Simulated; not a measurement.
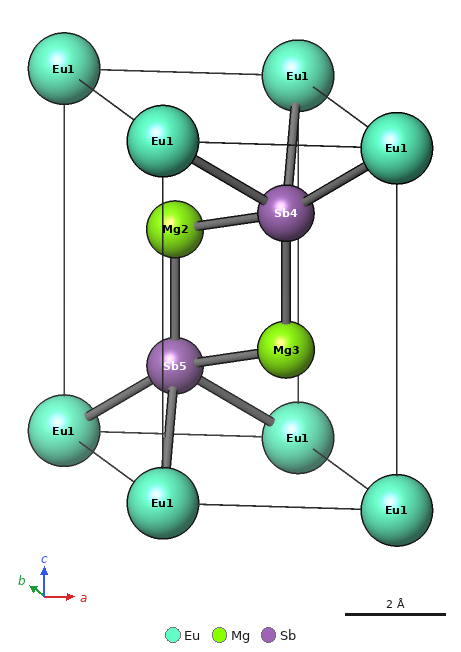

This is solid EuMg2Sb2 (built on the EuMg2Sb2-type type). A ball-and-stick model of the cell of the calculation, seen slightly off an axis.

Theory: DFT PBE+U, scalar-relativistic, plane waves, PAW. (plane-wave cutoff 420 eV; k-point mesh 6 × 6 × 4; occupations gaussian; smearing width 0.05 eV; U Eu 6.0 eV; collinear spin)

The variant: The cell is strained by −0.9 % along a and +0.1 % across it (volume −0.7 %), the atoms keeping their fractional coordinates. No relaxation follows.

What does the calculation give for the changed structure?

Among the bonded contacts that change: Mg–Sb 2.880 → 2.864 to 2.884 Å, Eu–Sb 3.362 → 3.349 to 3.365 Å. The space group (tolerance 0.01 Å) goes from P-3m1 (No. 164) to C2/m (No. 12). The energy changes by less than 1 meV per atom. Pressure: 0.1 GPa before, 0.4 GPa after. The principal stresses (compression positive) are 0.9 GPa along a, 0.3 GPa along [1 2 −1], 0.1 GPa along [1 2 1]. The largest forces, 0.034 eV/Å, act on Mg2 and Mg3. The absolute magnetisation stays at 7.21 μB per cell. The gap on the k-mesh: 0.52 eV before, 0.51 eV after.

Wall-clock times with 5 atoms in the input: PBE+U fixed-volume relaxation, 15 s; PBE+U single point, 16 s. They ran on 4 threads of Arm Neoverse V2. This isn't a like-for-like benchmark. The hosts were shared with other jobs. The program was a development build.
